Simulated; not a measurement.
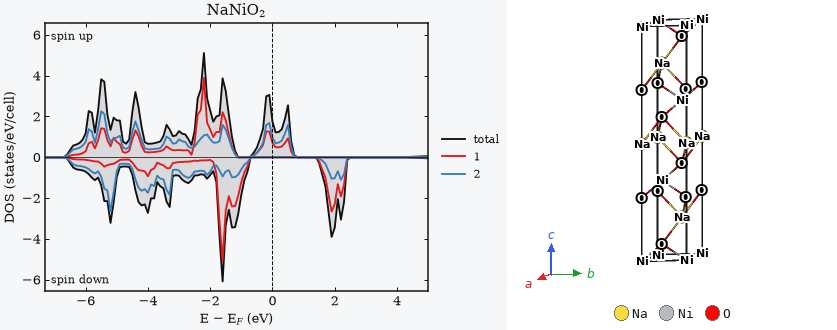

Density of states, beside the structure. Energies are counted from the Fermi level. The partial curves are projected on Löwdin-orthogonalised atomic shells. Spin-down states are drawn negative.

Structure: NaNiO2, space group R-3m, 4 atoms in the cell.

Computed with an electronic-structure code: DFT r2SCAN, scalar-relativistic, plane waves, PAW, spin-polarised, 18×18×18 k mesh, 500 eV cutoff, Gaussian smearing of 0.1 eV.

The numbered curves are projections. Which is which? The candidates: Ni 3d, O 2p.

1 is Ni 3d; 2 is O 2p.

What is the density of states at the Fermi level?

It is a half-metal: only one spin has states at the Fermi level. The density of states at the Fermi level isn't well fixed here: it changes fast, and within 0.3 eV it runs from 1.2 to 3.1 per eV and cell.

The run may have settled in a state above the lowest, so this need not be the ground state. The cell is at −5 GPa in this functional.

The r2SCAN single point behind this (4 atoms in its input) took 7.9 min (wall time) on one thread of Arm Neoverse V2, with a peak memory of 2.4 GiB. The host was shared with other jobs. The program was a development build.
